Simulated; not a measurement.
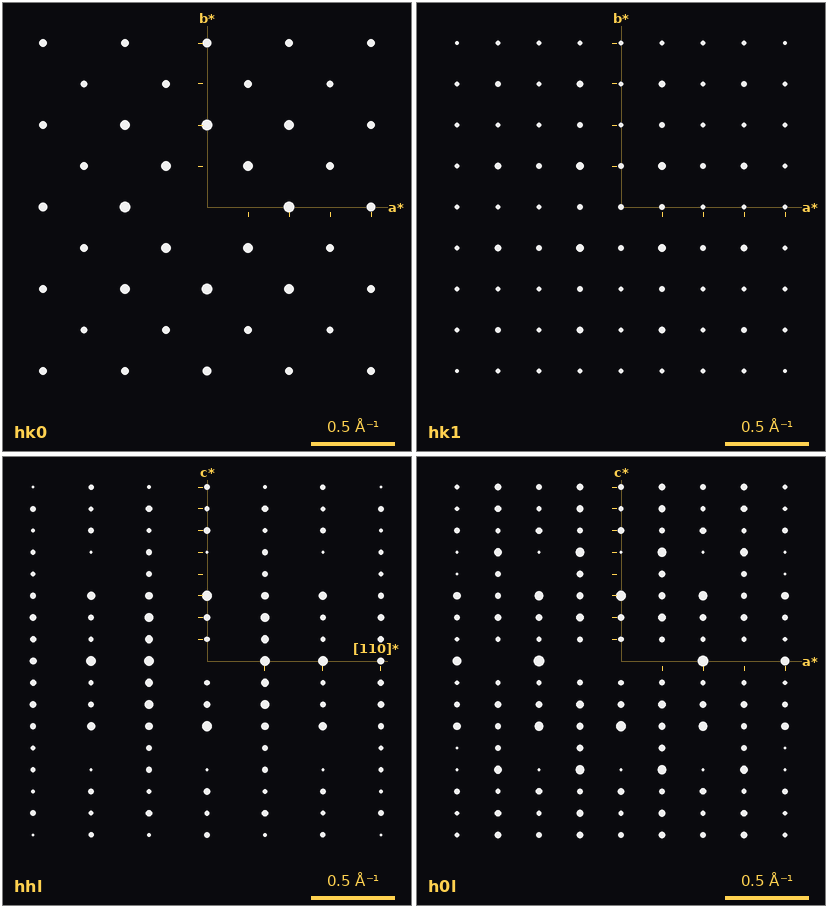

Four undistorted layers of reciprocal space, calculated for a single crystal (X-rays, kinematic |F|², B = 0.5 Å²). Tick marks count the reciprocal lattice steps of the conventional cell along each axis.

The compound is DyTiGe. Structure: the input geometry of an electronic-structure calculation (not necessarily at equilibrium).

Read the reciprocal cell and give the direct cell.

Answer. a* = 0.248, b* = 0.248, c* = 0.131 Å⁻¹; the cell is tetragonal with a = 4.03 Å, c = 7.61 Å.

Which reflection conditions do the layers show?

Answer. Reflections are present only under these conditions. hkl: no condition; hk0: h + k = 2n; h0l: no condition; hhl: no condition; h00: h = 2n; 00l: no condition. The lattice is primitive (P). A few very weak reflections are below the display threshold.

Which space groups fit?

Answer. The intensities have Laue symmetry 4/mmm (the hk0 layer shows 4mm, hk1 shows 4mm). With these conditions only P4/nmm (No. 129) fits.

Cost: the run behind this (6 atoms in its input) needed 22 s of wall time on 2 threads (processor not recorded). The program was a development build.
